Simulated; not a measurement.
Run report: CdI$_{2}$, band-structure calculation (part 2 of 2)

Continued. System: CdI$_{2}$ (R-3m, 6 atoms in the cell). Method: DFT, HSE06, plane waves, PAW, no spin polarisation; cutoff 420 eV, 4×4×4 k-mesh, fixed occupations. The structure derives from a Materials Project entry. The geometry comes from this level: r2scan-rvv10 (a point of a series of strains). It belongs to a series of runs on one base structure; here: hydrostatic strain +0.3%.

Geometry of the input (Å; fractional positions):
```
2.1319  1.2309  13.8143
-2.1319  1.2309  13.8143
0.0000  -2.4617  13.8143
Cd 0.0000  0.0000  0.0000
Cd 0.5000  0.5000  0.5000
I  0.7920  0.7920  0.7920
I  0.3747  0.3747  0.3747
I  0.2080  0.2080  0.2080
I  0.6253  0.6253  0.6253
```

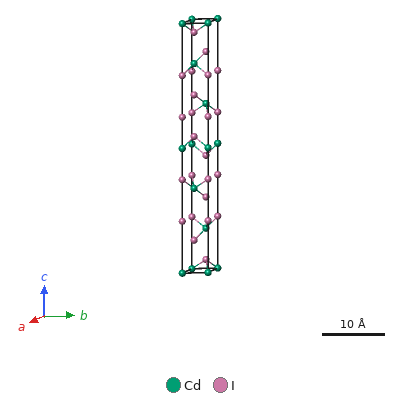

Fig. 1: The structure (ball-and-stick view of the cell 3 times as large as that of the calculation, set on its symmetry axes, seen at an oblique angle). An atom can appear more than once, as a periodic image.

**Log, continued**
```
SCF iter   1: F=—  HF=-46590.498481 eV  |F-HF|=—  |Δ(HF+E_count)|=         —  Δρ=4.30e-5  dr2=3.41e-6  ethr=4.30e-7  ⟨swp⟩=3.2  Hψ=1858  notcnv=0
preconditioner: auto → none  [insulator: Δε(μ)=3.283 eV  Ē_g=11.650 eV  n_scr=58 (ndim 8)  ℏωp=18.2 eV  f_vac=0.144]
SCF iter   2: F=—  HF=-46590.498481 eV  |F-HF|=—  |Δ(HF+E_count)|=   7.16e-8  Δρ=1.91e-5  dr2=5.28e-7  ethr=2.20e-9  ⟨swp⟩=4.0  Hψ=2630  notcnv=0
SCF iter   3: F=—  HF=-46590.498482 eV  |F-HF|=—  |Δ(HF+E_count)|=   6.15e-7  Δρ=6.12e-6  dr2=7.78e-8  ethr=3.93e-10  ⟨swp⟩=4.8  Hψ=2142  notcnv=0  defer=5
SCF iter   4: F=—  HF=-46590.498482 eV  |F-HF|=—  |Δ(HF+E_count)|=   1.83e-8  Δρ=2.03e-6  dr2=1.17e-8  ethr=6.04e-11  ⟨swp⟩=3.8  Hψ=1910  notcnv=0
SCF iter   5: F=-46590.498482 eV  HF=-46590.498482 eV  |F-HF|=4.60e-9  |Δ(HF+E_count)|=   7.52e-9  Δρ=1.56e-6  dr2=5.03e-9  ethr=1.00e-11  ⟨swp⟩=5.6  Hψ=2084  notcnv=0  defer=10
SCF 3 converged in 5 iterations: F = -46590.498482 eV  dr2 = 5.03e-9
  Residual-converged pass: ⟨swp⟩=4.0  Hψ=2312  notcnv=0  max |occ|·‖R‖ = 7.1e-7 eV (tolerance 7.7e-7 eV)  dr2=5.05e-9  dr2_onsite=8.71e-10  max |Δocc| = 0.0e0
  greatest PAW one-centre occupation: 1.001 electrons in one spin orbital (limit 2), on the Cd atom at site 1 (counted from 0), in its partial waves of l = 1
hybrid outer 2: dexx = +1.046e-6 eV, tail = 7.32e-8 eV, Δε = 2.95e-3 eV (about 1.05e-4 eV left of the loop's levels), ΔF = 9.70e-3 eV/Å (tail 1.52e-3)
Exchange kernel: α = 0.2500, screened, ω = 0.2079 Å⁻¹, Wigner–Seitz truncation, v(0) = 1040.1927 eV·Å³, q-mesh 4×4×4, nearest image of the exchange supercell L = 17.06 Å, pair-density grid 25×25×96, without the augmentation charges, whose exchange is taken in its separable form by FFT convolution over the k-point mesh (the finest that the files' search goes to), smooth part of the exact exchange by density-matrix convolution
Frozen-core exchange: fock
SCF iter   1: F=—  HF=-46590.498482 eV  |F-HF|=—  |Δ(HF+E_count)|=         —  Δρ=1.86e-6  dr2=6.28e-9  ethr=3.39e-10  ⟨swp⟩=4.6  Hψ=1774  notcnv=0
preconditioner: auto → none  [insulator: Δε(μ)=3.282 eV  Ē_g=11.649 eV  n_scr=58 (ndim 8)  ℏωp=18.2 eV  f_vac=0.144]
SCF iter   2: F=-46590.498482 eV  HF=-46590.498482 eV  |F-HF|=8.73e-11  |Δ(HF+E_count)|=   1.57e-9  Δρ=4.51e-7  dr2=3.13e-10  ethr=5.55e-12  ⟨swp⟩=4.0  Hψ=2335  notcnv=0
SCF 4 converged in 2 iterations: F = -46590.498482 eV  dr2 = 3.13e-10
  Residual-converged pass: ⟨swp⟩=3.0  Hψ=1745  notcnv=0  max |occ|·‖R‖ = 1.1e-6 eV (tolerance 1.1e-6 eV)  dr2=3.12e-10  dr2_onsite=6.92e-11  max |Δocc| = 0.0e0
```

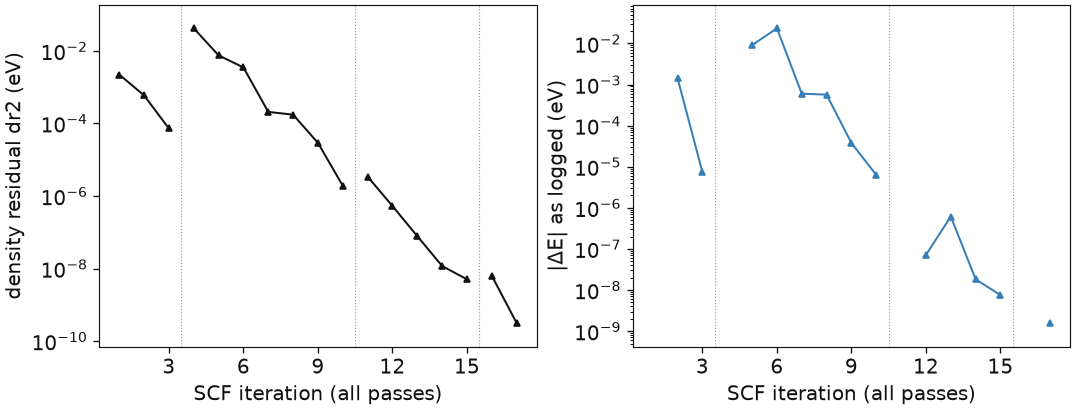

Fig. 2: Convergence of the self-consistent field: density residual dr2 and size of the energy change against the SCF iteration. The run starts with a semilocal functional; after that each stretch between dotted lines is one SCF of the hybrid functional between two exact rebuilds of the exchange operator by the outer loop. Early passes are stopped at a loose threshold. The passes take 3, 7, 5 and 2 iterations.

```
hybrid outer 3: dexx = +1.222e-9 eV, tail = 7.93e-10 eV, Δε = 1.22e-4 eV (about 2.09e-5 eV left of the loop's levels), ΔF = 4.32e-4 eV/Å (tail 2.53e-4)
NSCF: frozen V_eff on 10 k-points
hybrid SCF converged: 3 outer / 14 inner (+3 warm-up), last move |dexx| = 1.22e-9 eV, tail = 7.93e-10 eV
Stability not checked: this state was not tested for a lower state beside it, because the functional holds exact exchange (a hybrid, or Hartree-Fock), whose exchange loop this test does not read (fock_operator; see scf.lower_state_search)
Free energy (F): -46590.498482 eV
Frozen-core exchange: fock
Harris-Foulkes:  -46590.498482 eV  (|F-HF|=8.73e-11)
Internal energy: -46590.498482 eV  (E = F + TS)
E sigma→0 (E₀):  -46590.498482 eV
Fermi energy:    5.348835 eV
--- Per-component energies (eV) ---
  E_band       = -2801.623282
  E_kinetic    = 1764.801885
  E_local      = -16909.876958  (includes V_loc(G=0)·N_el)
  E_nonlocal   = -293.948390
  E_hartree    = 8308.214444
  E_xc         = -693.772286
  E_vxc        = -761.323681  (∫ρ·V_xc dr)
  E_exx        = -377.341233  (= α·E_x^exact, valence–valence)
  E_paw        = -27254.418264  (= ΣΔE_a)
  E_vpaw       = -2463.022300  (= ΣTr[D̂ρ^β])
  E_aug_tail   = 0.000014  (compensation charges beyond the density's cutoff)
  E_ewald      = -11131.523601
  E_core_change = -2.634095  (= ΣΔE_core)
  E_smearing   = -0.000000  (= −TS)
  E_closure    = 0.000000  (closes the sum)
  Σ components = -46590.498482   (vs F -46590.498482, Δ=0.00e0)
--- Forces (eV/Å), atoms counted from 1 ---
  atom   1  Cd    -0.00000000     0.00000000     0.00000000
  atom   2  Cd    -0.00000000     0.00000000    -0.00000000
  atom   3  I      0.00000000     0.00000000     0.08045437
  atom   4  I      0.00000000     0.00000000    -0.08078586
  atom   5  I     -0.00000000    -0.00000000    -0.08045437
  atom   6  I     -0.00000000    -0.00000000     0.08078586
  max |Σ_I F_I| component: 3.74e-28 eV/Å
--- Stress (GPa, compression-positive) ---
        0.734813       0.000000       0.000000
        0.000000       0.734813       0.000000
        0.000000       0.000000       0.599943
  P = ⅓ Tr σ = 0.6899 GPa (6.899 kbar)
--- Band table (eV; the first three rows and the last of 13) ---
  k-point 0: bands = ["-101.2626", "-101.2568", "-61.0008", "-61.0008", "-60.9980", "-60.9951", "-60.9951", "-60.9919", "-40.7537", "-40.7537", "-40.7537", "-40.7537", "-40.7486", "-40.7486", "-40.7486", "-40.7486", "-40.7408", "-40.7408", "-40.7406", "-40.7406", "-40.7366", "-40.7366", "-40.7364", "-40.7364", "-40.7344", "-40.7342", "-40.7305", "-40.7303", "-7.7061", "-7.5254", "-7.1653", "-6.9312", "-3.5241", "-3.5241", "-3.5183", "-3.5183", "-3.3787", "-3.3683", "-3.3114", "-3.3114", "-3.3056", "-3.3056", "1.4595", "2.2923", "3.7475", "4.9299", "4.9299", "5.0655", "5.0655", "5.2052", "5.2052", "5.2284", "5.3488", "5.3488", "8.8433", "9.9867", "10.7523", "10.8595", "12.6134"]
  k-point 1: bands = ["-101.2626", "-101.2568", "-61.0008", "-61.0008", "-60.9979", "-60.9951", "-60.9950", "-60.9918", "-40.7536", "-40.7536", "-40.7535", "-40.7535", "-40.7485", "-40.7485", "-40.7484", "-40.7484", "-40.7408", "-40.7407", "-40.7406", "-40.7406", "-40.7366", "-40.7365", "-40.7364", "-40.7364", "-40.7343", "-40.7341", "-40.7304", "-40.7303", "-7.4012", "-7.2608", "-7.0719", "-6.9148", "-3.4979", "-3.4920", "-3.4004", "-3.3831", "-3.3250", "-3.3177", "-3.3089", "-3.2943", "-3.2932", "-3.2874", "1.7426", "1.8796", "3.0558", "3.3811", "3.9006", "4.2389", "4.3051", "4.3629", "4.3807", "5.1729", "5.2134", "5.2772", "9.4840", "9.7047", "11.3592", "11.9032", "12.8059"]
  k-point 2: bands = ["-101.2626", "-101.2568", "-61.0008", "-61.0007", "-60.9979", "-60.9951", "-60.9950", "-60.9918", "-40.7536", "-40.7535", "-40.7533", "-40.7532", "-40.7485", "-40.7484", "-40.7482", "-40.7482", "-40.7407", "-40.7407", "-40.7406", "-40.7406", "-40.7365", "-40.7365", "-40.7364", "-40.7364", "-40.7342", "-40.7341", "-40.7303", "-40.7303", "-7.0273", "-7.0224", "-6.9185", "-6.9137", "-3.4910", "-3.4850", "-3.3901", "-3.3844", "-3.2930", "-3.2871", "-3.2525", "-3.2468", "-3.1127", "-3.1073", "1.2756", "1.2899", "2.2196", "2.2683", "3.5591", "3.6710", "3.8639", "3.8690", "4.8299", "4.9413", "5.0802", "5.0847", "8.7207", "8.7800", "11.3790", "11.4281", "12.1798"]
  k-point 12: bands = ["-101.2626", "-101.2567", "-61.0008", "-61.0008", "-60.9979", "-60.9951", "-60.9951", "-60.9918", "-40.7537", "-40.7537", "-40.7537", "-40.7537", "-40.7486", "-40.7486", "-40.7486", "-40.7486", "-40.7408", "-40.7408", "-40.7406", "-40.7406", "-40.7366", "-40.7366", "-40.7364", "-40.7364", "-40.7344", "-40.7342", "-40.7305", "-40.7303", "-7.6355", "-7.6309", "-7.0330", "-7.0290", "-3.5241", "-3.5241", "-3.5182", "-3.5182", "-3.3763", "-3.3703", "-3.3114", "-3.3114", "-3.3056", "-3.3056", "1.7842", "1.7855", "4.5330", "4.5356", "4.9778", "4.9778", "4.9849", "4.9849", "5.2898", "5.2898", "5.2970", "5.2970", "9.4318", "9.4467", "10.8104", "10.8106", "12.6661"]
```

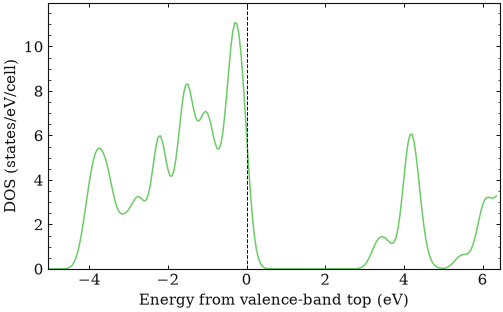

Fig. 3: Density of states (the curve is built from the levels of the k mesh with Gaussians 0.4 eV wide, which also blur the band edges), with energies from the valence-band top. There is a gap of 3.28 eV on the k-point mesh. Small ripples come from the finite k-point mesh.

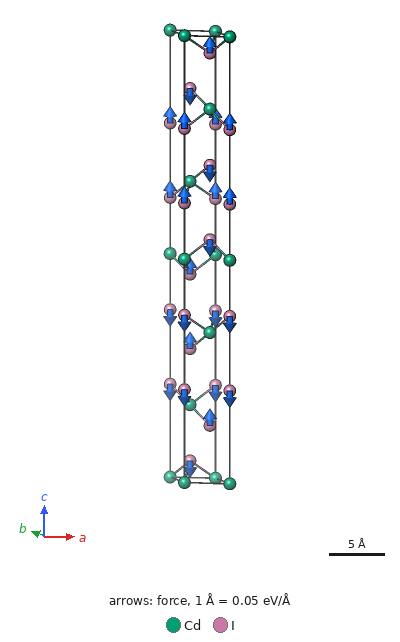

Fig. 4: Forces on the atoms as blue arrows (ball-and-stick view of the cell 3 times as large as that of the calculation, set on its symmetry axes, seen slightly off an axis). The largest act on all 4 I atoms (0.08 eV/Å). Atoms are counted from 1 in the order of the input and aren't labelled in the picture. The geometry is not a stationary point of this energy.

Time and hardware: the HSE06 single point behind this (6 atoms in its input) took 5.1 min on 4 threads of Arm Neoverse V1, with a peak memory of 3.4 GiB. The command was `dft run input.yaml --threads 4 --pin off --max-ram 4608MiB --backend cpu --events-out ev --progress --plain --runs-dir out`. The host was shared, and the program was a development build.
